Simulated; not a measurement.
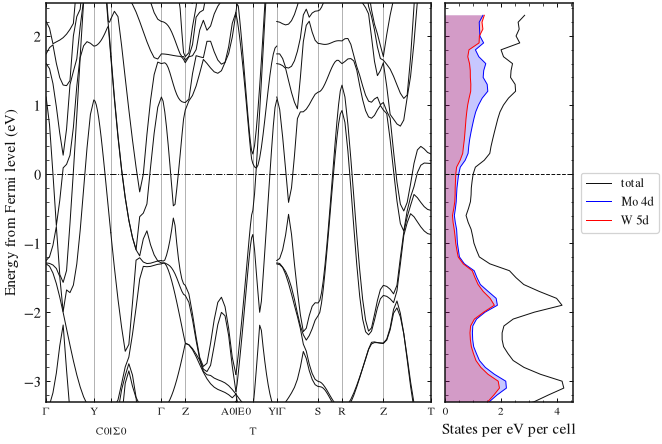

Describe the figure.

Band structure and density of states of MoW, space group Cmmm (No. 65), 2 atoms in the cell. Level of theory: DFT PBE, scalar-relativistic, plane waves, PAW, no spin polarisation, 22×22×12 k mesh, 420 eV cutoff, Gaussian smearing of 0.1 eV. Energies are counted from the Fermi level. The partial curves are projected on Löwdin-orthogonalised atomic shells.

A metal: 4 bands cross the Fermi level along this path. Bands cross the Fermi level on Γ–Y, Y–C0, Σ0–Γ, Γ–Z, T–Y, Γ–S, S–R, R–Z and Z–T, and not on Z–A0 and E0–T. At Γ the nearest levels lie 1.25 eV below and 1.12 eV above the Fermi level. The density of states at the Fermi level is about 1.1 per eV and cell (mean within 0.25 eV), or 0.54 per atom.

Spin-orbit coupling is left out, which matters for W.

A run of the PBE single point behind this (2 atoms in its input) needed 69 s on one thread of Arm Neoverse V2, with a peak memory of 0.88 GiB. The host was shared, so the time is rough. The program was a development build.
